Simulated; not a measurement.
Input structure:

```
Fe Si
1.0
     2.68318    0.00000    0.00000
     0.00000    2.68318    0.00000
     0.00000    0.00000    5.10284
Fe Si
1 2
Direct
  0.00000 0.00000 0.00000
  0.50000 0.50000 0.27086
  0.50000 0.50000 0.72914
```

### Say what kind of structure these coordinates give.

Chemical formula FeSi$_{2}$. The lattice is primitive tetragonal and the space group P4/mmm (No. 123). In the cell are 1 Fe, 2 Si, which makes 1 formula unit. The polyhedra are FeSi8 cubes; they share edges and faces. About every Fe there are eight Si in a cubic arrangement at 2.35 Å. The coordination shell of Si holds four Fe and one Si (2.35 Å to Fe, 2.34 Å to Si). Some metal-metal contacts may not be counted. The bonds build a three-dimensional framework.

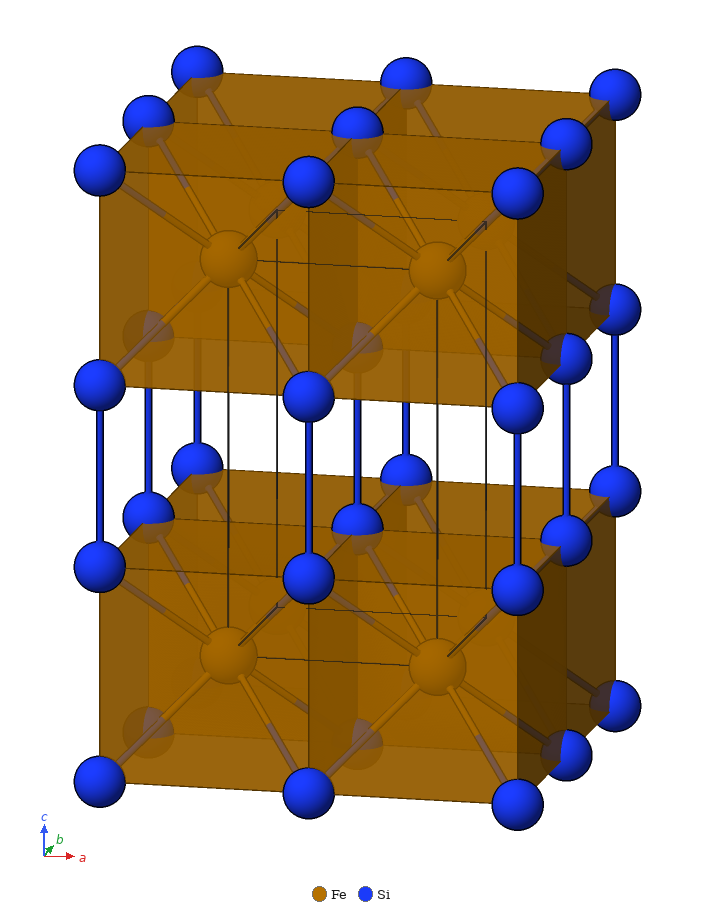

Crystal structure, polyhedral style, seen slightly off an axis. The conventional unit cell is drawn as a box. Some atoms of the next cells are drawn as well. Colours: iron orange, silicon blue.

The starting point was a structure as deposited in the Crystallography Open Database. The structure drawn was relaxed with DFT, r2SCAN, PAW with the program's default frozen-core files, scalar-relativistic.

Time and hardware: the run behind this (3 atoms in its input) took 99 s on one thread of Intel Xeon Platinum 8488C (Sapphire Rapids), with a peak memory of 0.65 GiB. Command: `dft run input.yaml --threads 1 --pin off --max-ram 6144MiB --backend cpu --events-out ev --progress --plain --runs-dir out`. The host was shared with other jobs. The program was a development build.
